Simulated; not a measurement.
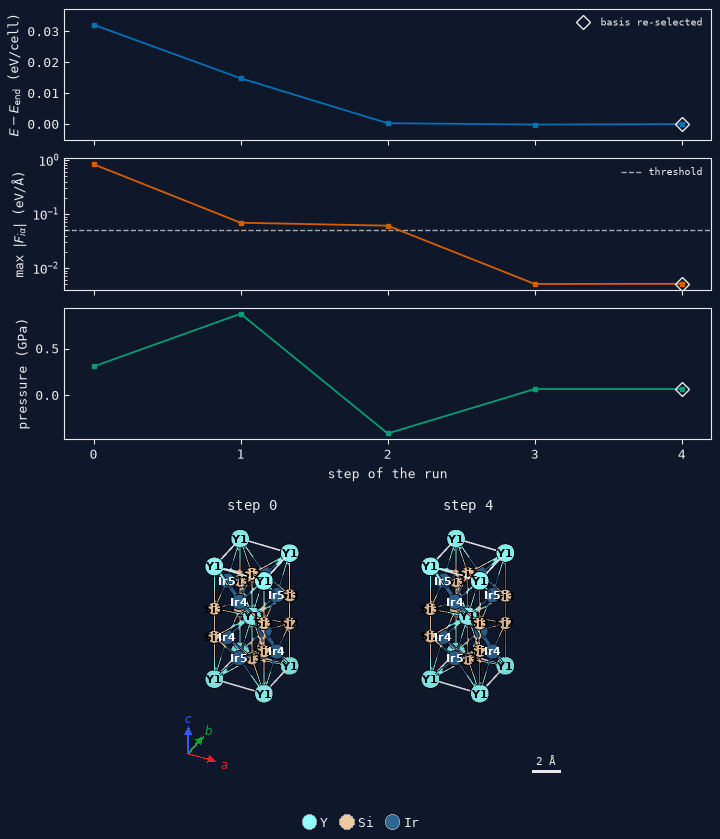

First and last geometry of a relaxation of a crystal of YSi2Ir2 (set up in I4/mmm) (coarse preliminary run), with the history of the run. The picture is a ball-and-stick view of the conventional cell (2 times the calculation's cell), seen from a free direction. Lengths and directions refer to the drawn axes.

Method: DFT PBEsol, scalar-relativistic, plane waves, PAW.

The input:
```yaml
crystal:
  lattice:
    - [-2.025, 2.025, 4.9525]
    - [2.025, -2.025, 4.9525]
    - [2.025, 2.025, -4.9525]
  atoms:
    - { symbol: "Y", position: [0.0, 0.0, 0.0] }
    - { symbol: Si, position: [0.375, 0.375, 0.0] }
    - { symbol: Si, position: [0.625, 0.625, 0.0] }
    - { symbol: Ir, position: [0.75, 0.25, 0.5] }
    - { symbol: Ir, position: [0.25, 0.75, 0.5] }
basis:
  ecutwfc: 420
kpoints:
  mp_grid: { grid: [8, 8, 8] }
hamiltonian:
  xc: pbesol
scf:
  occupations: { method: gaussian, width: 0.1 }
output:
  forces: true
  stress: true
  eigenvalues: true
relax:
  adjacent_minimum: "off"
  f_tol: 0.05
  max_steps: 80
  cell: { stress_tol: 0.5 }
```

Launched with:
```bash
dft run input.yaml --threads 1 --pin off --max-ram 2560MiB --backend cpu --events-out ev --progress --plain --runs-dir out
```

Question: Did the run converge, and what did it change?

Answer: It converged. The largest moves relative to the cell, 0.037 Å, are those of Si2 and Si3. Si2 goes along +c. Y and Ir stay in place. The volume changes by −0.6 %, with a = b 4.050 → 4.036 Å (−0.3 %), c 9.905 → 9.913 Å (+0.1 %). Among the contacts that change: Si2–Si3 2.476 → 2.404 Å, Y1–Si2 3.714 → 3.755 Å, Y1–Si2 (another image) 3.120 → 3.097 Å, Si2–Ir4 2.374 → 2.388 Å. The space group stays I4/mmm (No. 139). After 3 accepted moves (4 points after the start) the energy has fallen by 32.2 meV per cell of the calculation. Largest force component: 0.84 eV/Å at the start, 0.0051 eV/Å at the end. Pressure: 0.31 GPa at the start and 0.07 GPa at the end. The SCF was repeated once at an unchanged geometry on a basis and grid sized afresh for the cell, which shifted the energy by 0.1 meV per cell of the calculation at most. Cost: 91 s on 1 thread of Arm Neoverse N1, on a shared host, peak memory 0.46 GiB.
